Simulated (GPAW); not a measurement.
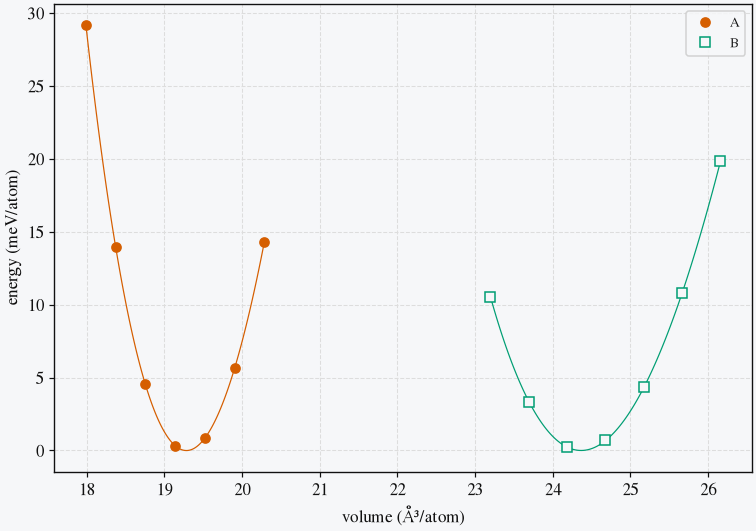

The figure compares two calculations of the energy against volume, each curve from its own zero. The first is for TiBr₂, space group P-3m1 (No. 164).

The cell holds 3 atoms.

How it was computed, with GPAW 26.7.0: PAW DFT in plane waves, on a grid or in atomic orbitals, no spin polarisation; energies at scaled volumes of the given cell, shape and fractions fixed, counted from the fit's minimum, third-order Birch-Murnaghan fit. Level: PBE.

- k mesh: 8×8×4
- occupations: Fermi–Dirac
- smearing width: 0.05 eV
- potentials: GPAW PAW data sets (gpaw data 1.2.1)
- wave cutoff: 600 eV
- program settings: basis pw

In the second, Br is replaced by S on all its sites, which gives TiS₂ in the same structure. The second calculation uses k mesh 9×9×5.

Question: Which of A and B is the second calculation, and what did the change do?

Answer: A. The equilibrium volume falls from 24.37 to 19.29 Å³/atom (−21 %) and the bulk modulus rises from 55.0 to 95.7 GPa (+74 %).

For both, limits of the calculation: the atomic fractions, and in a volume scan the shape, are frozen while scaling, which makes layered, chain and framework solids too stiff.

V0 and the bulk modulus come from third-order Birch–Murnaghan fits.

Of two timed runs behind this (PBE equation of state; inputs of 3 atoms), the shorter took 3.9 min of wall time and the longer 4.4 min, on one thread of Arm Neoverse V1 or Arm Neoverse V2. The hosts were shared with other jobs, which can slow a run.
